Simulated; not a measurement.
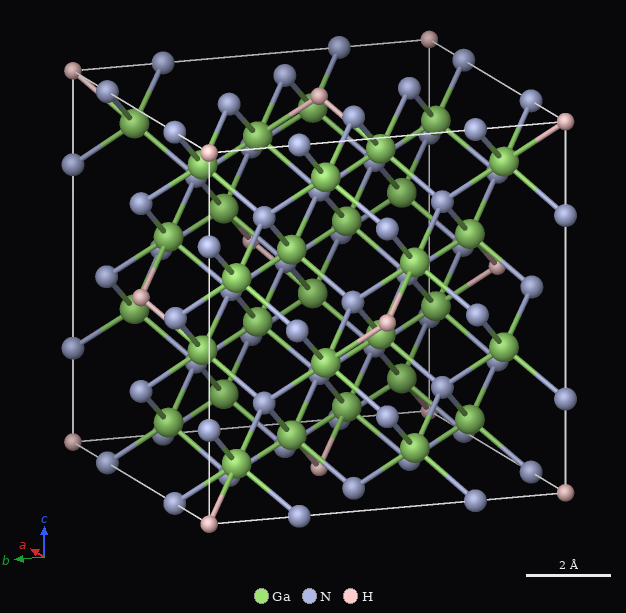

This ball-and-stick model is shown from a general direction. One conventional unit cell is outlined, and atoms on its boundary appear in each equivalent place.

Caption:

Formula: Ga8HN8. It takes space group F-43m (No. 216) on a face-centred cubic lattice. With Z = 4, the cell contains 32 Ga, 4 H, 32 N. Around each N lie four Ga in a tetrahedral arrangement at about 2.0 Å. The neighbours of H are four Ga in a tetrahedral arrangement at about 2.0 Å. Ga takes two kinds of site: 16e with four N in a tetrahedral arrangement at about 2.0 Å; 16e with four N and one H (about 2.0 Å to N, 2.0 Å to H). The bonds build a three-dimensional framework.

The initial geometry was a structure listed in the Materials Project, repeated into a supercell with a point defect put in. Later steps of the study changed the cell or its atoms. It was set up as input for a calculation with the program.

Cost: the PBE path search behind this (17 atoms in its input) lasted 41 min of wall time on 4 threads of virtual AMD Turin (Zen 5), with a peak memory of 3.3 GiB. The host was shared, and the program was a development build.
